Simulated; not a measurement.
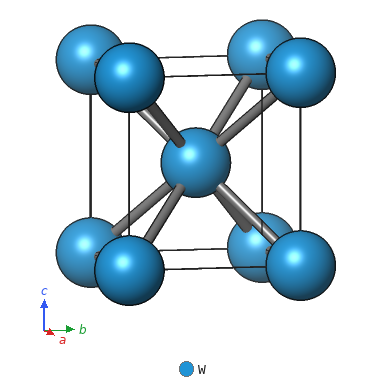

View from a general direction, drawn as a ball-and-stick model. The frame is the conventional unit cell; atoms at its boundary are shown with their periodic copies.

W, space group Immm (No. 71), a = 2.88 Å, b = 3.19 Å, c = 3.51 Å, α = 90.00°, β = 90.00°, γ = 90.00°.

Theory: DFT PBE, scalar-relativistic, plane waves, PAW. Numerical settings: wavefunction cutoff 420 eV, k-points about 0.15 Å⁻¹ apart, Gaussian smearing of 0.15 eV, no spin polarisation.

Classify it as metallic or gapped, with the value.

Answer. A metal: bands cross the Fermi level.

How far is the cell from zero pressure?

Answer. The computed pressure is 4.2 GPa (compressed: it would expand). The stress isn't hydrostatic: its largest component is 28.0 GPa in size.

The starting point was a measured structure from the Crystallography Open Database. The cell was then strained or its atoms displaced on purpose. A calculation with the program used it as input.

At this level of theory the cell isn't at rest (compressed, at 4 GPa), so its distances can differ from those at equilibrium, the more so the softer the solid.

Timing: the PBE single point behind this took 11 s of wall time on one thread of Arm Neoverse V2, with a peak memory of 0.48 GiB. The command was `dft run input.yaml --threads 1 --pin off --max-ram 2560MiB --backend cpu --events-out ev --progress --plain --runs-dir out`. The host was shared with other jobs. The program was a development build.
